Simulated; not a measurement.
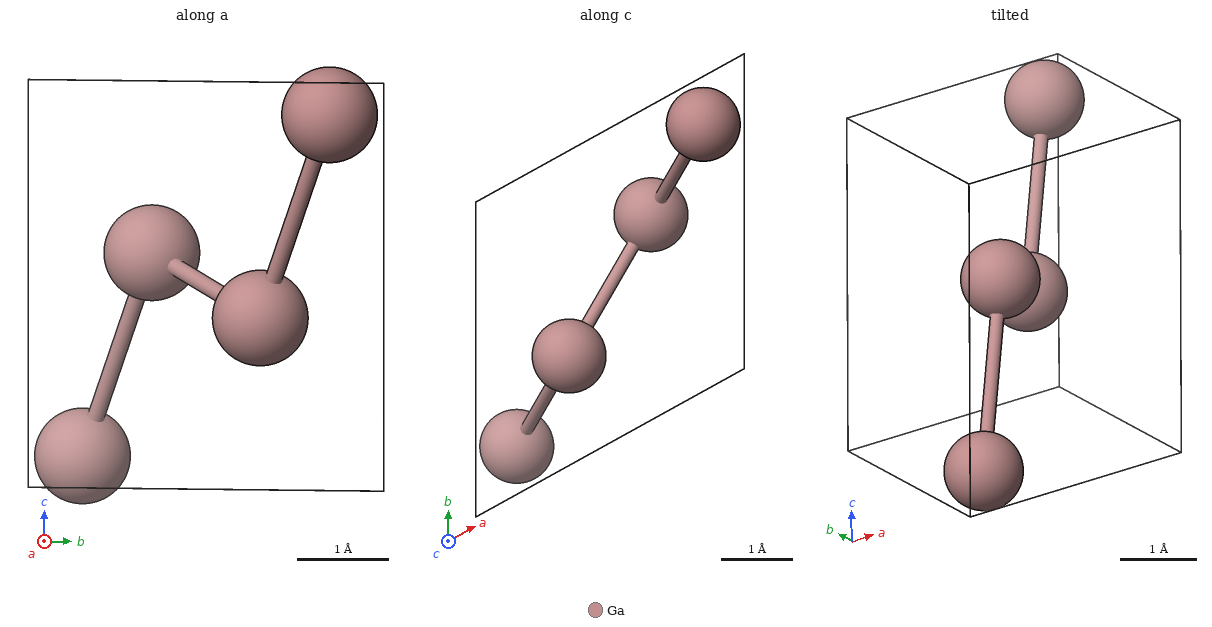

View along the a axis, along the c axis and slightly off an axis, drawn as a ball-and-stick model. The edges of the conventional unit cell are marked.

The element is gallium. Space group: P-1 (No. 2). Lattice: primitive triclinic. The cell holds four atoms. Numbers of contacts at bonding distance: Ga 7.

The initial geometry was a structure as deposited in the Crystallography Open Database. The cell was then strained or its atoms displaced on purpose. It went into a calculation with the program.

The run behind this (4 atoms in its input) took 6.5 min of wall time on one thread of Arm Neoverse V2, with a peak memory of 2.1 GiB. The host was shared with other jobs. The program was a development build.
